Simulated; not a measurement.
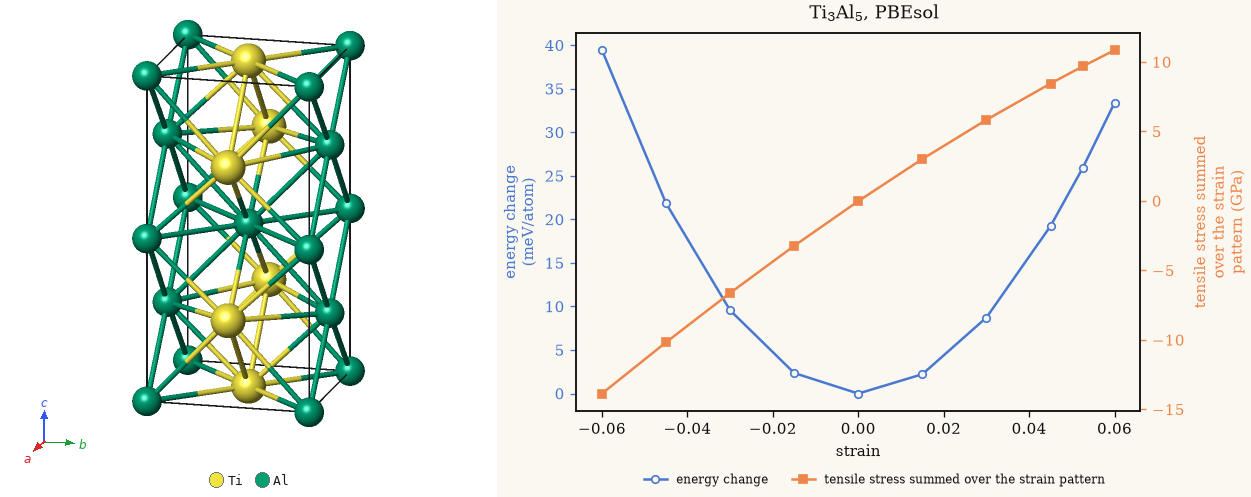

Caption: Energy change and tensile stress summed over the strain pattern against strain for Ti₃Al₅, space group Pmmm (No. 47). The cell is drawn beside the plot.

The energy rises on both sides of the starting structure, which is therefore the lowest of these points. The energy change is 39.44 meV/atom at strain −0.0600 and 33.40 meV/atom at 0.0600; the lowest computed point is at strain 0.0000 (0.00 meV/atom). The tensile stress summed over the strain pattern rises from −13.9 GPa at strain −0.0600 to 10.9 GPa at 0.0600, and changes sign near 0.000. The slope of stress against strain at the start, which at zero pressure is the clamped-ion constant C33, is 208 GPa.

Calculation: homogeneous strain of a crystal along one Voigt pattern with engineering shear, fractional coordinates fixed, by plane-wave density functional theory with PAW datasets, free energies less that of the undisturbed cell; scalar-relativistic. Level: PBEsol, no spin polarisation.

```json
{"setting": "wave cutoff", "value": "420 eV"}
{"setting": "k mesh", "value": "10×10×6"}
{"setting": "occupations", "value": "Gaussian"}
{"setting": "smearing width", "value": "0.15 eV"}
{"setting": "k shift", "value": "(0, 0, 0) (mesh steps)"}
{"setting": "start", "value": "relaxed"}
{"setting": "strain pattern", "value": "(0, 0, 1, 0, 0, 0) (xx yy zz yz xz xy with engineering shear)"}
```

Structure:
```
CELL_PARAMETERS angstrom
3.88544 0.00000 0.00000
0.00000 4.00179 0.00000
0.00000 0.00000 8.05244
ATOMIC_POSITIONS crystal
Ti 0.00000 0.50000 0.26461
Ti 0.00000 0.50000 0.73539
Ti 0.50000 0.50000 0.00000
Al 0.00000 0.00000 0.00000
Al 0.00000 0.00000 0.50000
Al 0.50000 0.50000 0.50000
Al 0.50000 0.00000 0.24170
Al 0.50000 0.00000 0.75830
```

Timing: 10 of the runs behind this (PBEsol single point; inputs of 8 atoms) took 14 to 23 s of wall time each (median 17 s), on 2 threads of Arm Neoverse V2. Launch command: `dft run input.yaml --threads 2 --pin off --max-ram 5120MiB --backend cpu --events-out ev --progress --plain --runs-dir out`. The hosts were shared, so the times are rough. The program was a development build.
